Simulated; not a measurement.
System: Mo (slab), 6 atoms in the cell.

```xyz
6
Lattice="3.0969 0.0000 0.0000 0.0000 4.3797 0.0000 0.0000 0.0000 28.2345" Properties=species:S:1:pos:R:3 pbc="T T T"
Mo    1.7171    0.4516   15.6870
Mo    0.0535    2.5844   15.9260
Mo    3.0971    0.3866   18.0764
Mo    1.5555    2.5764   18.1081
Mo    1.6337    0.3818   20.2842
Mo    3.1708    2.5770   20.2918
```

Computed with an electronic-structure code: DFT PBE, scalar-relativistic, plane waves, PAW, no spin polarisation, 11×8×1 k mesh, 420 eV cutoff.

What does the potential across the slab give for the work function?

The work function is 4.63 eV on the top face and 4.68 eV on the bottom face. The two vacuum levels nearly agree, so the slab has next to no dipole along its normal. The outermost atoms are 4.6 Å apart, which leaves 23.6 Å of vacuum in a cell 28.2 Å high.

The atoms aren't at rest in this cell (largest force 1.3 eV/Å), so the relaxed material can differ.

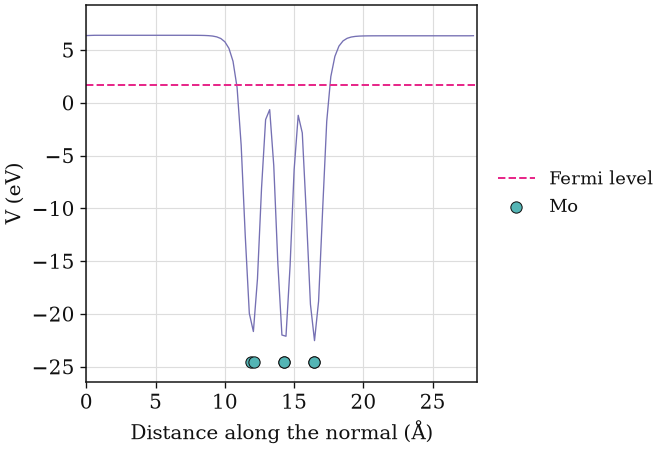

Plane-averaged electrostatic potential energy of an electron across the slab; circles at the bottom mark the heights of the atoms.

Run time: the PBE single point behind this (6 atoms in its input) needed 7.8 s on 4 threads of AMD EPYC 9R45 (Zen 5), with a peak memory of 1.1 GiB. Command: `dft run input.yaml --threads 4 --pin off --max-ram 10240MiB --backend cpu --events-out ev --progress --plain --runs-dir out`. The host was shared with other jobs. The program was a development build.
